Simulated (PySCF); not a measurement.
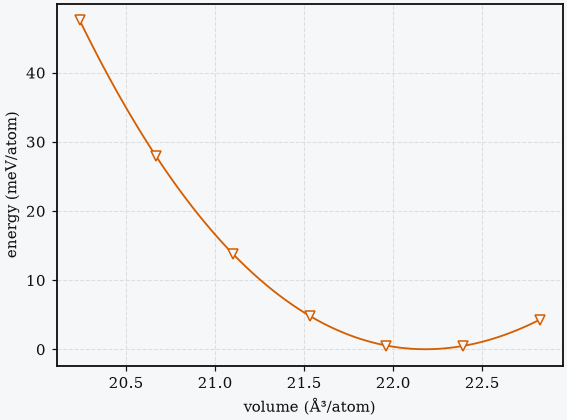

The figure shows the energy against volume.

How it was computed, with PySCF 2.14.0: periodic DFT in Gaussian orbitals, no spin polarisation; energies at scaled volumes of the given cell, shape and fractions fixed, counted from the fit's minimum, third-order Birch-Murnaghan fit. Level: LDA.

### For which of these solids was it computed?
A. As, R-3m (No. 166)
B. BaS, Fm-3m (No. 225)
C. Ir, Fm-3m (No. 225)

A, As: energy from 0.49 meV/atom to 47.59 meV/atom, V0 22.18 Å³/atom, B0 77.2 GPa. The others give: Ir, energy from 0 meV/atom to 162 meV/atom, V0 13.5 Å³/atom, B0 434 GPa; BaS, energy from 0.05 meV/atom to 26.60 meV/atom, V0 32.03 Å³/atom, B0 50 GPa.

For As, limits of the calculation: shape and atomic fractions are frozen while scaling, which makes layered, chain and framework solids too stiff.

For BaS, limits of the calculation: coarse k mesh.

For Ir, limits of the calculation: coarse k mesh.

Run times: 3 timed runs behind this took 3.1 to 13 min of wall time each, on 4 threads of various AMD EPYC and Intel Xeon processors. The hosts were shared with other jobs, which can slow a run.
